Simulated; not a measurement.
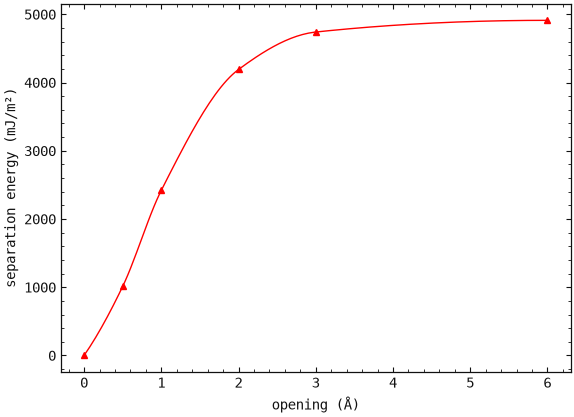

The figure shows the separation energy against opening.

How it was computed, with an electronic-structure code: rigid opening of a crystal across a plane by lengthening cell vector c along the normal, one cut a cell, unrelaxed, by plane-wave density functional theory with PAW datasets, free energies less that of the undisturbed cell, pressure positive in compression; scalar-relativistic. Level: PBE, no spin polarisation.

Q: For which of these solids was it computed?
A. NiGe, Pnma (No. 62), 13.7 Å³/atom
B. CoSi₂, Fm-3m (No. 225), 12.8 Å³/atom
C. Ru, P6_3/mmc (No. 194), 13.8 Å³/atom

A: B, CoSi₂: separation energy from 0.0 mJ/m² to 4911.7 mJ/m². The others give: Ru, separation energy from 0.0 mJ/m² to 5399.3 mJ/m²; NiGe, separation energy from 0.0 mJ/m² to 2879.4 mJ/m².

For CoSi₂, limits of the calculation: no spin polarisation, a magnetic state may lie lower.

For NiGe, limits of the calculation: no spin polarisation, a magnetic state may lie lower.

Run times: 17 of the runs behind this (PBE single point; inputs of 6 to 16 atoms) took 11 s to 2.7 min of wall time each (median 30 s), on 2 threads of various AMD EPYC, Arm Neoverse and Intel Xeon processors. The hosts were shared, so the times are rough. The program was a development build.
